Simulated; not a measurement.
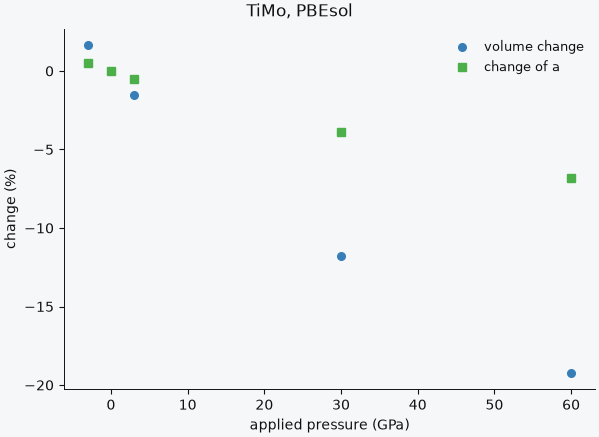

The figure shows the volume change and change of a against applied pressure for TiMo, space group Cmmm (No. 65).

Structure:
```cif
data_structure
_symmetry_space_group_name_H-M 'P 1'
_symmetry_Int_Tables_number 1
_cell_length_a 2.7931
_cell_length_b 2.7931
_cell_length_c 4.2430
_cell_angle_alpha 90.000
_cell_angle_beta 90.000
_cell_angle_gamma 111.559
_cell_volume 30.79
loop_
_atom_site_label
_atom_site_type_symbol
_atom_site_fract_x
_atom_site_fract_y
_atom_site_fract_z
_atom_site_occupancy
Ti1 Ti 0.50000 0.50000 0.50000 1
Mo1 Mo 0.00000 0.00000 0.00000 1
```

How it was computed, with an electronic-structure code: volume, enthalpy and cell of a crystal along a series of hydrostatic pressures at zero temperature, keeping its symmetry; changes are against the given cell; the k mesh follows the cell and the gap; plane waves with PAW datasets, Γ-centred k mesh. Level: PBEsol, no spin polarisation.

wave cutoff 420 eV; occupations Gaussian; k mesh at zero pressure 16×16×10; smearing width at zero pressure 0.1 eV.

The change of b equals the change of a.

The points at applied pressure 8 GPa and 15 GPa are left out of the plot. What values does the calculation give there?

| applied pressure (GPa) | volume change (%) | change of a (%) |
| --- | --- | --- |
| 8 | −3.84 | −1.26 |
| 15 | −6.70 | −2.21 |

Limits of the calculation: far from the equilibrium volume.

Run times: 7 timed runs behind this (inputs of 2 atoms) took 46 to 91 s of wall time each (median 65 s), on one thread (processor not recorded). Among them: PBEsol cell relaxation, 91 s. Launch command: `dft run input.yaml --threads 1 --pin off --max-ram 1331MiB --backend cpu --events-out ev --progress --plain --runs-dir out`. The program was a development build.
